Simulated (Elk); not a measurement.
**Single-point calculation of MoSe2**

MoSe2 (R3m, 3 atoms in the cell), computed with DFT, PBE, all-electron APW+lo, Dirac cores, scalar-relativistic bands (Elk 11.2.3 (patched build)).

The structure derives from an entry of the Crystallography Open Database. Its volume is 1.06 times that of the source entry. The run did not end well. It belongs to a series of runs on one base structure; here: volume scaled by 1.06.

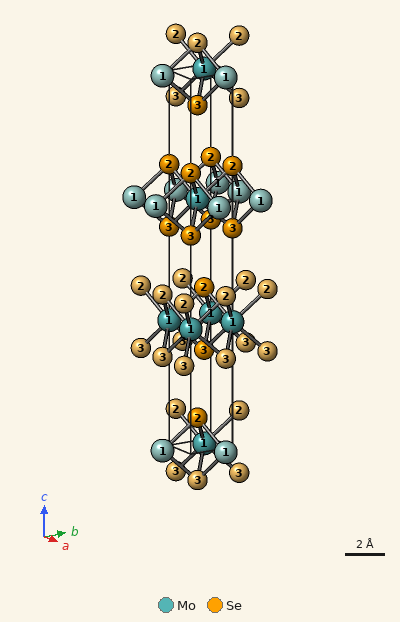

Fig. 1: The input geometry (ball-and-stick view of the cell 3 times as large as that of the calculation, set on its symmetry axes, seen slightly off an axis; neighbours outside the cell are drawn fainter; atoms are numbered from 1 in the order of the input). Near neighbours in the crystal (not all of them lie inside the picture): Mo has 6 Se at 2.54 Å; Se has 3 Mo at 2.54 Å.

Input (elk.in):
```
tasks
  0
  110
  115
  21

xctype
  20

rgkmax
  8.0

gmaxvr
  16.0

lmaxapw
  10

lmaxo
  7

lmaxi
  3

nrmtscf
  2.0

nempty
  8

epspot
  1e-06

epsengy
  1e-05

maxscl
  120

hmaxvr
  6.0

lradstp
  4

swidth
  0.002

tforce
  .true.

sppath
  './'

avec
  3.17149649681 1.83106435609 12.45476401543
  -3.17149649681 1.83106435609 12.45476401543
  0.00000000000 -3.66212871239 12.45476401543

atoms
  2
  'Mo.in'
  1
  0.666700000000 0.666700000000 0.666700000000   0.000 0.000 0.000
  'Se.in'
  2
  0.250366666700 0.250366666700 0.250366666700   0.000 0.000 0.000
  0.416700000000 0.416700000000 0.416700000000   0.000 0.000 0.000

ngridk
  12 12 12

plot1d
  9 40
  0.0000000000 0.0000000000 0.0000000000
  -0.5000000000 -0.5000000000 -0.5000000000
  -0.5000000000 -0.1810760353 -0.8189239647
  -0.1810760353 0.1810760353 -0.5000000000
  -0.0000000000 -0.0000000000 -0.5000000000
  0.0000000000 0.0000000000 0.0000000000
  -0.0000000000 0.3405380176 -0.3405380177
  -0.3405380177 -0.0000000000 -0.6594619824
  -0.5000000000 -0.0000000000 -0.5000000000
```

Hardware: 1 thread of Arm Neoverse V2, 24 GiB of memory available, shared host.

Run as:
```bash
OMP_NUM_THREADS=1 elk
```

INFO.OUT (set-up, first and last loops):
```
┌─────────────────────────┐
│ Elk code version 11.2.3 │
└─────────────────────────┘

All units are atomic (Hartree, Bohr, etc.)

┌─────────────────────────────────────────────────┐
│ Ground-state run starting from atomic densities │
└─────────────────────────────────────────────────┘

Lattice vectors :
   3.171496497       1.831064356       12.45476402
  -3.171496497       1.831064356       12.45476402
   0.000000000      -3.662128712       12.45476402

Reciprocal lattice vectors :
  0.9905710622      0.5719064694      0.1681601594
 -0.9905710622      0.5719064694      0.1681601594
  0.9020467814E-17  -1.143812939      0.1681601594

Unit cell volume      :    433.9648940
Brillouin zone volume :   0.5715905062

Muffin-tin inner radius fraction :   0.1000000000E-01

Nuclei treated as point charges

Species : 1 (Mo)
 parameters loaded from : Mo.in
 name : molybdenum
 nuclear charge    :   -42.00000000
 electronic charge :    42.00000000
 atomic mass :    174887.9214
 muffin-tin radius :    2.250000000
 number of radial points in muffin-tin :   1197
 inner part over the whole radius :   0.9714613595E-02
 number on inner part of muffin-tin    :    861
 approximate nuclear radius :   0.8334154960E-04
 number of mesh points to nuclear radius :    457
 atomic positions (lattice), magnetic fields (Cartesian) :
  1 :   0.00000000  0.00000000  0.00000000    0.00000000  0.00000000  0.00000000

Species : 2 (Se)
 parameters loaded from : Se.in
 name : selenium
 nuclear charge    :   -34.00000000
 electronic charge :    34.00000000
 atomic mass :    143935.2749
 muffin-tin radius :    2.080000000
 number of radial points in muffin-tin :    997
 inner part over the whole radius :   0.9552574362E-02
 number on inner part of muffin-tin    :    713
 approximate nuclear radius :   0.7785908700E-04
 number of mesh points to nuclear radius :    375
 atomic positions (lattice), magnetic fields (Cartesian) :
  1 :   0.58366667  0.58366667  0.58366667    0.00000000  0.00000000  0.00000000
  2 :   0.75000000  0.75000000  0.75000000    0.00000000  0.00000000  0.00000000

Total number of atoms per unit cell :    3
Total muffin-tin volume :    123.1020473
 ratio of muffin-tin to unit cell volume :   0.2836682160

Spin treatment :
 spin-unpolarised

Number of Bravais lattice symmetries :   12
Number of crystal symmetries         :    6
Crystal has no inversion symmetry
Complex Hermitian eigensolver will be used

k-point grid :     12    12    12
k-point offset :    0.000000000       0.000000000       0.000000000
k-point set is reduced with full crystal symmetry group
Total number of k-points :      364

Muffin-tin radius times maximum |G+k| :    8.000000000
 using average radius
Maximum |G+k| for APW functions       :    3.744149766
Maximum (1/2)|G+k|²                   :    7.009328735
Maximum |G| for potential and density :    16.00000000
Constant for pseudocharge density :    9
 order of it for each species :   16  16
 order of it for pair densities of each species (exact exchange by exxq0 0: 17) :   14  12
Radial integration step length :    4

G-vector grid sizes :     70    70    70
Number of G-vectors :    29919

Maximum angular momentum used for
 APW functions            :   10
 outer part of muffin-tin :    7
 inner part of muffin-tin :    3

Total nuclear charge    :   -110.0000000
Total core charge       :    64.00000000
Total valence charge    :    46.00000000
Total excess charge     :    0.000000000
Total electronic charge :    110.0000000

Effective Wigner radius, rₛ :   0.9802219753

Number of empty states         :     24
Total number of valence states :     48
Total number of core states    :     64

Third-order local-orbitals added for an l without core states : T
Total number of local-orbitals :     58

Exchange-correlation functional :     20     0     0
 Perdew-Burke-Ernzerhof, Phys. Rev. Lett. 77, 3865 (1996)
 gradient requirement :    1
 generalised gradient approximation (GGA)

Smearing type :    3
 Fermi-Dirac
Smearing width :   0.2000000000E-02
Effective electronic temperature (K) :    631.5500496

Mixing type :    3
 Broyden mixing, J. Phys. A: Math. Gen. 17, L317 (1984)

Kohn-Sham potential initialised from atomic data

┌──────────────────────────────┐
│ Self-consistent loop started │
└──────────────────────────────┘

┌─────────────────┐
│ Loop number : 1 │
└─────────────────┘

Energies :
 Fermi                       :     0.19713079184966
 sum of occupied eigenvalues :     -5230.4574803868
 electron kinetic            :      9170.9624725445
 core electron kinetic       :      8662.8739039529
 Coulomb                     :     -17782.317240198
 Coulomb potential           :     -14010.604851160
 nuclear-nuclear             :     -974.74445564094
 electron-nuclear            :     -19623.756290761
 Hartree                     :      2816.1835062039
 Madelung                    :     -10777.014814618
 xc potential                :     -390.81510177148
 exchange                    :     -294.18799715494
 correlation                 :     -5.5566569054192
 electron entropic           :    -0.11318232537791E-06
 total energy                :     -8911.0994218266

Density of states at Fermi energy :   0.2701799168E-02
 (states/Hartree/unit cell)

Estimated indirect band gap :   0.3245644941E-01
 from k-point 309 to k-point 32
Estimated direct band gap   :   0.5307083475E-01
 at k-point 183

Charges :
 core                        :    64.00000000
 valence                     :    46.00000000
 interstitial                :    7.900500620
 muffin-tins (core leakage)
  species : 1 (Mo)
   atom 1                    :    38.73507836     (  0.4960675245E-05)
  species : 2 (Se)
   atom 1                    :    31.68386060     (  0.4762903347E-03)
   atom 2                    :    31.68056042     (  0.4761768766E-03)
 total in muffin-tins        :    102.0994994
 total calculated charge     :    109.9987120
 total charge                :    110.0000000
 error                       :   0.1287957038E-02

┌─────────────────┐
│ Loop number : 2 │
└─────────────────┘

Energies :
 Fermi                       :     0.19716796394070
 sum of occupied eigenvalues :     -5230.4440394848
 electron kinetic            :      9170.8115644622
 core electron kinetic       :      8662.7177715810
 Coulomb                     :     -17782.427485405
 Coulomb potential           :     -14010.307937641
 nuclear-nuclear             :     -974.74445564094
 electron-nuclear            :     -19624.280728358
 Hartree                     :      2816.5976985942
 Madelung                    :     -10777.273516585
 xc potential                :     -390.94766630643
 exchange                    :     -294.19657679077
 correlation                 :     -5.5568875389680
 electron entropic           :    -0.11364078624732E-06
 total energy                :     -8911.3693853862

Density of states at Fermi energy :   0.2703574514E-02
 (states/Hartree/unit cell)

Estimated indirect band gap :   0.3262632008E-01
 from k-point 309 to k-point 32
Estimated direct band gap   :   0.5276901739E-01
 at k-point 183

Charges :
 core                        :    64.00000000
 valence                     :    46.00000000
 interstitial                :    7.891675975
 muffin-tins (core leakage)
  species : 1 (Mo)
   atom 1                    :    38.76082769     (  0.4949457441E-05)
  species : 2 (Se)
   atom 1                    :    31.67543247     (  0.4763778004E-03)
   atom 2                    :    31.67206386     (  0.4762636185E-03)
 total in muffin-tins        :    102.1083240
 total calculated charge     :    109.9987112
 total charge                :    110.0000000
 error                       :   0.1288795142E-02

RMS change in Kohn-Sham potential (target) :   0.1905611105     (  0.1000000000E-05)
Absolute change in total energy (target)   :   0.2699635596     (  0.1000000000E-04)

[... loops left out ...]

┌──────────────────┐
│ Loop number : 12 │
└──────────────────┘

Energies :
 Fermi                       :     0.29707872004997
 sum of occupied eigenvalues :     -5219.2713717299
 electron kinetic            :      9175.0269426047
 core electron kinetic       :      8662.0945665410
 Coulomb                     :     -17785.138212334
 Coulomb potential           :     -14003.574063311
 nuclear-nuclear             :     -974.74445564094
 electron-nuclear            :     -19636.482737540
 Hartree                     :      2826.0889808468
 Madelung                    :     -10783.351180678
 xc potential                :     -390.72425102344
 exchange                    :     -294.46498762778
 correlation                 :     -5.5586507937427
 electron entropic           :    -0.21181246950939E-06
 total energy                :     -8910.1349083624

Density of states at Fermi energy :   0.5293392205E-02
 (states/Hartree/unit cell)

Estimated indirect band gap :   0.3143830544E-01
 from k-point 309 to k-point 183
Estimated direct band gap   :   0.4875656732E-01
 at k-point 183

Charges :
 core                        :    64.00000000
 valence                     :    46.00000000
 interstitial                :    7.570979530
 muffin-tins (core leakage)
  species : 1 (Mo)
   atom 1                    :    39.37596127     (  0.4685490453E-05)
  species : 2 (Se)
   atom 1                    :    31.52811825     (  0.4726960689E-03)
   atom 2                    :    31.52494095     (  0.4725542597E-03)
 total in muffin-tins        :    102.4290205
 total calculated charge     :    109.9987443
 total charge                :    110.0000000
 error                       :   0.1255701144E-02

RMS change in Kohn-Sham potential (target) :   0.1789178582E-04 (  0.1000000000E-05)
Absolute change in total energy (target)   :   0.7006967990E-03 (  0.1000000000E-04)

┌──────────────────┐
│ Loop number : 13 │
└──────────────────┘
```

File EVALCORE.OUT:
```
Species :    1 (Mo), atom :    1
 n =  1, l =  0, k =  1 :   -727.7385198
 n =  2, l =  0, k =  1 :   -102.4357692
 n =  2, l =  1, k =  1 :   -94.20212772
 n =  2, l =  1, k =  2 :   -90.28608702
 n =  3, l =  0, k =  1 :   -17.11655798
 n =  3, l =  1, k =  1 :   -13.98405039
 n =  3, l =  1, k =  2 :   -13.33917337
 n =  3, l =  2, k =  2 :   -7.804024419
 n =  3, l =  2, k =  3 :   -7.681906086

Species :    2 (Se), atom :    1
 n =  1, l =  0, k =  1 :   -458.9246784
 n =  2, l =  0, k =  1 :   -58.55670449
 n =  2, l =  1, k =  1 :   -52.48055300
 n =  2, l =  1, k =  2 :   -50.94585350
 n =  3, l =  0, k =  1 :   -7.363771650
 n =  3, l =  1, k =  1 :   -5.286138471
 n =  3, l =  1, k =  2 :   -5.070379072

Species :    2 (Se), atom :    2
 n =  1, l =  0, k =  1 :   -458.9247125
 n =  2, l =  0, k =  1 :   -58.55669986
 n =  2, l =  1, k =  1 :   -52.48055381
 n =  2, l =  1, k =  2 :   -50.94585356
 n =  3, l =  0, k =  1 :   -7.363730548
 n =  3, l =  1, k =  1 :   -5.286096203
 n =  3, l =  1, k =  2 :   -5.070335705
```

File LINENGY.OUT:
```
Species : 1 (Mo), atom : 1
 APW functions :
  l = 0, energy derivative = 0 :   0.1500000000
  l = 1, energy derivative = 0 :   0.1500000000
  l = 2, energy derivative = 0 :   0.1500000000
  l = 3, energy derivative = 0 :   0.1500000000
  l = 4, energy derivative = 0 :   0.1500000000
  l = 5, energy derivative = 0 :   0.1500000000
  l = 6, energy derivative = 0 :   0.1500000000
  l = 7, energy derivative = 0 :   0.1500000000
  l = 8, energy derivative = 0 :   0.1500000000
  l = 9, energy derivative = 0 :   0.1500000000
  l = 10, energy derivative = 0 :   0.1500000000
 local-orbital functions :
  l.o. = 1, l = 0, energy derivative = 0 :   0.1500000000
  l.o. = 1, l = 0, energy derivative = 1 :   0.1500000000
  l.o. = 2, l = 1, energy derivative = 0 :   0.1500000000
  l.o. = 2, l = 1, energy derivative = 1 :   0.1500000000
  l.o. = 3, l = 2, energy derivative = 0 :   0.1500000000
  l.o. = 3, l = 2, energy derivative = 1 :   0.1500000000
  l.o. = 4, l = 0, energy derivative = 0 :   0.1500000000
  l.o. = 4, l = 0, energy derivative = 0 :   -1.966838436
  l.o. = 5, l = 1, energy derivative = 0 :   0.1500000000
  l.o. = 5, l = 1, energy derivative = 0 :   -1.000854876
  l.o. = 6, l = 2, energy derivative = 0 :   0.1500000000
  l.o. = 6, l = 2, energy derivative = 0 :   0.4467892829

Species : 2 (Se), atom : 1
 APW functions :
  l = 0, energy derivative = 0 :   0.1500000000
  l = 1, energy derivative = 0 :   0.1500000000
  l = 2, energy derivative = 0 :   0.1500000000
  l = 3, energy derivative = 0 :   0.1500000000
  l = 4, energy derivative = 0 :   0.1500000000
  l = 5, energy derivative = 0 :   0.1500000000
  l = 6, energy derivative = 0 :   0.1500000000
  l = 7, energy derivative = 0 :   0.1500000000
  l = 8, energy derivative = 0 :   0.1500000000
  l = 9, energy derivative = 0 :   0.1500000000
  l = 10, energy derivative = 0 :   0.1500000000
 local-orbital functions :
  l.o. = 1, l = 0, energy derivative = 0 :   0.1500000000
  l.o. = 1, l = 0, energy derivative = 1 :   0.1500000000
  l.o. = 2, l = 1, energy derivative = 0 :   0.1500000000
  l.o. = 2, l = 1, energy derivative = 1 :   0.1500000000
  l.o. = 3, l = 2, energy derivative = 0 :   0.1500000000
  l.o. = 3, l = 2, energy derivative = 1 :   0.1500000000
  l.o. = 4, l = 2, energy derivative = 0 :   0.1500000000
  l.o. = 4, l = 2, energy derivative = 0 :   -1.472158707
  l.o. = 5, l = 0, energy derivative = 0 :   0.1500000000
  l.o. = 5, l = 0, energy derivative = 0 :   0.1489586732
  l.o. = 6, l = 2, energy derivative = 0 :   0.1500000000
  l.o. = 6, l = 2, energy derivative = 1 :   0.1500000000
  l.o. = 6, l = 2, energy derivative = 2 :   0.1500000000

Species : 2 (Se), atom : 2
 APW functions :
  l = 0, energy derivative = 0 :   0.1500000000
  l = 1, energy derivative = 0 :   0.1500000000
  l = 2, energy derivative = 0 :   0.1500000000
  l = 3, energy derivative = 0 :   0.1500000000
  l = 4, energy derivative = 0 :   0.1500000000
  l = 5, energy derivative = 0 :   0.1500000000
  l = 6, energy derivative = 0 :   0.1500000000
  l = 7, energy derivative = 0 :   0.1500000000
  l = 8, energy derivative = 0 :   0.1500000000
  l = 9, energy derivative = 0 :   0.1500000000
  l = 10, energy derivative = 0 :   0.1500000000
 local-orbital functions :
  l.o. = 1, l = 0, energy derivative = 0 :   0.1500000000
  l.o. = 1, l = 0, energy derivative = 1 :   0.1500000000
  l.o. = 2, l = 1, energy derivative = 0 :   0.1500000000
  l.o. = 2, l = 1, energy derivative = 1 :   0.1500000000
  l.o. = 3, l = 2, energy derivative = 0 :   0.1500000000
  l.o. = 3, l = 2, energy derivative = 1 :   0.1500000000
  l.o. = 4, l = 2, energy derivative = 0 :   0.1500000000
  l.o. = 4, l = 2, energy derivative = 0 :   -1.472107276
  l.o. = 5, l = 0, energy derivative = 0 :   0.1500000000
  l.o. = 5, l = 0, energy derivative = 0 :   0.1492024436
  l.o. = 6, l = 2, energy derivative = 0 :   0.1500000000
  l.o. = 6, l = 2, energy derivative = 1 :   0.1500000000
  l.o. = 6, l = 2, energy derivative = 2 :   0.1500000000
```

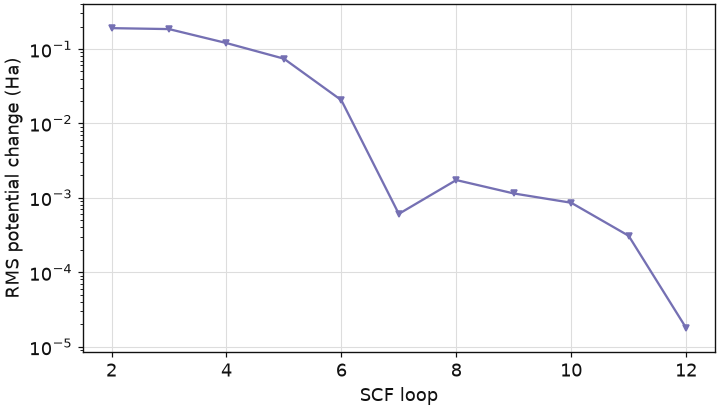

Fig. 2: Convergence of the self-consistent field: RMS potential change against the SCF loop. The run ended after 12 loops.

What the run reported:

```csv
quantity,value
outcome,stopped at the time limit
space group (tolerance 0.01 Å),R3m (160)
wall time,12 min
peak memory,0.3 GiB
```

The run was cut off by its time limit, so the output is incomplete.
